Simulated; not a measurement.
# ZrSe₂: a failed or faulty run and its cure

System: ZrSe₂ (slab, 6 atoms in the cell).
Method of run A: DFT, scan0x, dispersion d3bj, plane waves, PAW, PAW set soft_1.

The structure derives from an entry of the Crystallography Open Database. Text and figures count atoms from 1; the logs count them from 0 in places.

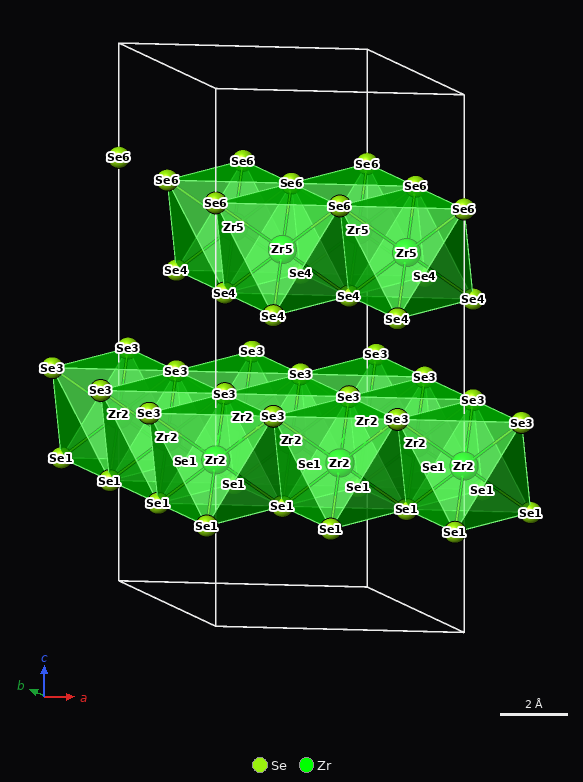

Fig. 1: The structure (polyhedral view of the 2 × 2 repeat of the cell, with the vacuum cut short, seen slightly off an axis; polyhedra are completed across the faces of the cell; atoms are numbered from 1 in the order of the input). An atom can appear more than once, as a periodic image.

Input, run A:
```yaml
crystal:
  lattice:
    - [3.7546299436, 0.0, 0.0]
    - [-1.8773149718, 3.251604913, 0.0]
    - [0.0, 0.0, 23.8752161931]
  atoms:
    - { symbol: Se, position: [0.6666666667, 0.3333333333, 0.1884799687] }
    - { symbol: Zr, position: [0.0, 0.0, 0.2552355547] }
    - { symbol: Se, position: [0.3333333333, 0.6666666667, 0.3219911407] }
    - { symbol: Se, position: [0.3333333333, 0.6666666667, 0.4509952081] }
    - { symbol: Zr, position: [-0.3333333333, 0.3333333333, 0.5177507942] }
    - { symbol: Se, position: [0.0, 1.0, 0.5845063802] }
basis:
  ecutwfc: 420
kpoints:
  mp_grid: { grid: [9, 9, 1] }
hamiltonian:
  xc: scan0x
  pseudopotentials: { kind: paw, paw: { folder: soft_1 } }
  dispersion: d3bj
scf:
  occupations: { method: gaussian, width: 0.05 }
  max_iter: 60
output:
  forces: true
  eigenvalues: true
efield:
  axis: 3
  dipole_correction: true
  ramp_width: 0.04
```

Launched with:
```bash
dft run input.yaml --threads 2 --pin off --max-ram 6144MiB --backend cpu --events-out ev --progress --plain --runs-dir out
```

Hardware: 2 threads of AMD EPYC (Zen 5), 32 GiB of memory available, shared host.

Output (run A):
```
Error: YAML parse error: error: line 18 column 7: hamiltonian.xc: unknown variant `scan0x`, expected one of `lda`, `lda-pw`, `pw92`, `pbe`, `pbesol`, `rpbe`, `revpbe`, `blyp`, `pbe0`, `revpbe0`, `b3lyp`, `b3lyp5`, `hse06`, `wpbeh`, `hiss`, `lc_wpbe`, `cam_b3lyp`, `hf`, `r2scan`, `r2scanh`, `r2scan0`, `r2scan50`
  --> <input>:18:7
   |
16 |   mp_grid: { grid: [9, 9, 1] }
17 | hamiltonian:
18 |   xc: scan0x
   |       ^ hamiltonian.xc: unknown variant `scan0x`, expected one of `lda`, `lda-pw`, `pw92`, `pbe`, `pbesol`, `rpbe`, `revpbe`, `blyp`, `pbe0`, `revpbe0`, `b3lyp`, `b3lyp5`, `hse06`, `wpbeh`, `hiss`, `lc_wpbe`, `cam_b3lyp`, `hf`, `r2scan`, `r2scanh`, `r2scan0`, `r2scan50`
19 |   pseudopotentials: { kind: paw, paw: { folder: soft_1 } }
20 |   dispersion: d3bj
   |
```

What went wrong, and how is the input to be mended?

Answer. This input holds a deliberate fault: an unknown functional (`hamiltonian.xc`). The program refused the input: “YAML parse error: error: line 18 column 7: hamiltonian.xc: unknown variant `scan0x`, expected one of `lda`, `lda-pw`, `pw92`, `pbe`, `pbesol`, `rpbe`, `revpbe`, `blyp`, `pbe0`, `revpbe0`, `b3lyp`, `b3lyp5`, `hse06`, `wpbeh`, `hiss`, `lc_wpbe`, `cam_b3lyp`, `hf`, `r2scan`, `r2scanh`, `r2scan0`, `r2scan50` …”

A run of the same system that converges differs from this input as follows (lines with − go, lines with + come):
```diff
-  xc: scan0x
+  xc: pbe
-  max_iter: 60
```

Output, shortened to warnings, some set-up lines, iterations and results (run B):
```
Basis set: ecut = 420 eV, 5719 PW (Γ), exchange–correlation on 54×54×320 points (8 copies of the dense FFT grid, shifted against one another)
Symmetry: 6 space group operations
k-points: 12 of 81 (time reversal used)
Initial density: superposition of atomic densities (neutral atoms: chi_scale 0, normalization atom)
[...]
SCF iter   1: F=—  HF=-30254.894381 eV  |F-HF|=—  |Δ(HF+E_count)|=         —  Δρ=2.70e-2  dr2=3.23e0  ethr=3.10e-3  p=0.000 e·Å  D=5.54e-6 V/Å  ΔV_dip=-0.00 eV  …
SCF iter   2: F=—  HF=-30254.105284 eV  |F-HF|=—  |Δ(HF+E_count)|=   7.89e-1  Δρ=1.19e-2  dr2=6.56e-1  ethr=3.10e-3  p=0.000 e·Å  D=2.91e-5 V/Å  ΔV_dip=-0.00 eV  …
SCF iter   3: F=—  HF=-30254.006307 eV  |F-HF|=—  |Δ(HF+E_count)|=   9.90e-2  Δρ=6.11e-3  dr2=1.34e-1  ethr=7.46e-4  p=0.000 e·Å  D=1.79e-6 V/Å  ΔV_dip=-0.00 eV  …
SCF iter   4: F=—  HF=-30253.997840 eV  |F-HF|=—  |Δ(HF+E_count)|=   8.47e-3  Δρ=1.81e-3  dr2=1.94e-2  ethr=1.52e-4  p=0.000 e·Å  D=4.33e-5 V/Å  ΔV_dip=-0.00 eV  …
SCF iter   5: F=—  HF=-30254.002605 eV  |F-HF|=—  |Δ(HF+E_count)|=   4.76e-3  Δρ=1.06e-3  dr2=3.19e-2  ethr=2.20e-5  p=-0.000 e·Å  D=-8.09e-5 V/Å  ΔV_dip=0.00 eV  …
SCF iter   6: F=—  HF=-30253.999890 eV  |F-HF|=—  |Δ(HF+E_count)|=   2.71e-3  Δρ=3.51e-4  dr2=4.11e-4  ethr=2.20e-5  p=0.000 e·Å  D=3.40e-5 V/Å  ΔV_dip=-0.00 eV  …
SCF iter   7: F=—  HF=-30254.000279 eV  |F-HF|=—  |Δ(HF+E_count)|=   3.89e-4  Δρ=1.48e-4  dr2=1.96e-4  ethr=4.67e-7  p=-0.000 e·Å  D=-2.16e-4 V/Å  ΔV_dip=0.01 eV  …
SCF iter   8: F=—  HF=-30254.000259 eV  |F-HF|=—  |Δ(HF+E_count)|=   1.94e-5  Δρ=6.08e-5  dr2=4.90e-5  ethr=2.22e-7  p=0.001 e·Å  D=3.14e-4 V/Å  ΔV_dip=-0.01 eV  …
SCF iter   9: F=—  HF=-30254.000314 eV  |F-HF|=—  |Δ(HF+E_count)|=   5.50e-5  Δρ=2.76e-5  dr2=7.23e-6  ethr=5.57e-8  p=-0.000 e·Å  D=-1.10e-4 V/Å  ΔV_dip=0.00 eV  …
SCF iter  10: F=—  HF=-30254.000315 eV  |F-HF|=—  |Δ(HF+E_count)|=   4.46e-7  Δρ=1.20e-5  dr2=3.87e-7  ethr=8.21e-9  p=0.000 e·Å  D=3.23e-6 V/Å  ΔV_dip=-0.00 eV  …
SCF iter  11: F=-30254.000316 eV  HF=-30254.000316 eV  |F-HF|=2.04e-8  |Δ(HF+E_count)|=   7.69e-7  Δρ=2.27e-6  dr2=5.33e-8  ethr=1.14e-10  p=-0.000 e·Å  D=-3.27e-6 V/Å  …
SCF 1 converged in 11 iterations: F = -30254.000316 eV  dr2 = 5.33e-8
SCF converged after 11 iterations
Free energy (F): -30254.000316 eV
Harris-Foulkes:  -30254.000316 eV  (|F-HF|=2.04e-8)
Internal energy: -30254.000311 eV  (E = F + TS)
E sigma→0 (E₀):  -30254.000313 eV
Entropy (-TS):   -0.000004 eV (-0.001 meV/atom)
Fermi energy:    2.043011 eV
Dipole field:    D = 0.000095 V/Å  (p = 0.000152 e·Å, saw-weighted, corrected)
Work function:   Φ+ = 5.3941 eV   Φ− = 5.3963 eV
Levels:          The Fermi level and band energies are counted from a zero that moves with the ramp; work functions are not
--- Per-component energies (eV) ---
  E_band       = -2396.973919
  E_kinetic    = 1075.504676
  E_local      = -69730.026873  (includes V_loc(G=0)·N_el)
  E_nonlocal   = -1272.214174
  E_hartree    = 34599.507998
  E_xc         = -652.187936
  E_vxc        = -730.028011  (∫ρ·V_xc dr)
  E_paw        = -14446.603777  (= ΣΔE_a)
  E_vpaw       = -939.204014  (= ΣTr[D̂ρ^β])
  E_aug_tail   = -0.001555  (compensation charges beyond the density's cutoff)
  E_efield     = 0.000000  (sawtooth field / dipole correction)
  E_vefield    = 0.000000  (∫n·V_field dr)
  E_ewald      = 20173.980368
  E_disp       = -1.959038  (pairwise vdW)
  E_smearing   = -0.000004  (= −TS)
  E_closure    = 0.000000  (closes the sum)
  Σ components = -30254.000316   (vs F -30254.000316, Δ=0.00e0)
--- Forces (eV/Å), atoms counted from 1 ---
  atom   1  Se     0.00000000    -0.00000000    -0.01215495
  atom   2  Zr     0.00000000     0.00000000     0.05495644
  atom   3  Se     0.00000000    -0.00000000    -0.38521844
  atom   4  Se     0.00000000     0.00000000     0.38515593
  atom   5  Zr     0.00000000    -0.00000000    -0.05486670
  atom   6  Se     0.00000000     0.00000000     0.01207215
  max |Σ_I F_I| component: 5.56e-5 eV/Å
```

The two runs side by side:

| quantity | run A | run B |
| --- | --- | --- |
| outcome | refused | converged |
| free energy per atom (eV) | – | −5042.3334 |
| gap on the mesh (eV) | – | 0.25 |
| work function (eV) | – | 5.39 |
| largest force (eV/Å) | – | 0.385 |
| SCF iterations | – | 11 |
| irreducible k-points | – | 12 |
| plane waves at Γ | – | 5719 |
